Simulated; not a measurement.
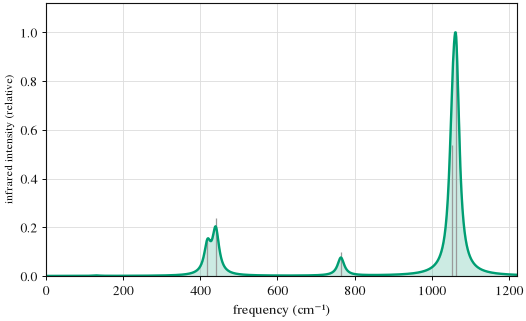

Plotted: infrared spectrum of the zone-centre phonons for SiO₂, space group I-42d (No. 122). Lines are broadened by Lorentzians of 21 cm⁻¹ full width; the spectrum is scaled to its strongest line. These are zero-field (TO) frequencies; inactive modes don't show.

Starting cell:
```
Si O
1.0
    -2.49329    2.49329    3.67006
     2.49329   -2.49329    3.67006
     2.49329    2.49329   -3.67006
Si O
2 4
Direct
  0.00000 0.00000 0.00000
  0.75000 0.25000 0.50000
  0.97043 0.62500 0.84543
  0.37500 0.22043 0.34543
  0.77957 0.12500 0.15457
  0.87500 0.02957 0.65457
```

Computed with an electronic-structure code: perturbation theory at the zone centre of a relaxed insulator, optical modes (intensities summed over a level), dielectric tensors and Born charges, a negative frequency is imaginary, spin-unpolarised plane waves. Level: PBEsol.

```csv
setting,value
periodic directions,3
potentials,PAW
wave cutoff,420 eV
k mesh,6×6×6
```

Question: Which are the strongest infrared lines?

Answer: The strongest infrared line is at 1062.8 cm⁻¹, followed by 1053.4 (54 % of it), 440.2 (24 % of it) and 418.8 (16 % of it).

The PBEsol phonon run behind this took 94 s of wall time on 2 threads of AMD EPYC 7R13 (Zen 3), with a peak memory of 1.3 GiB. The command was `dft run input.yaml --threads 2 --pin off --max-ram 29491MiB --backend cpu --events-out ev --progress --plain --runs-dir out`. The host was shared, and the program was a development build.
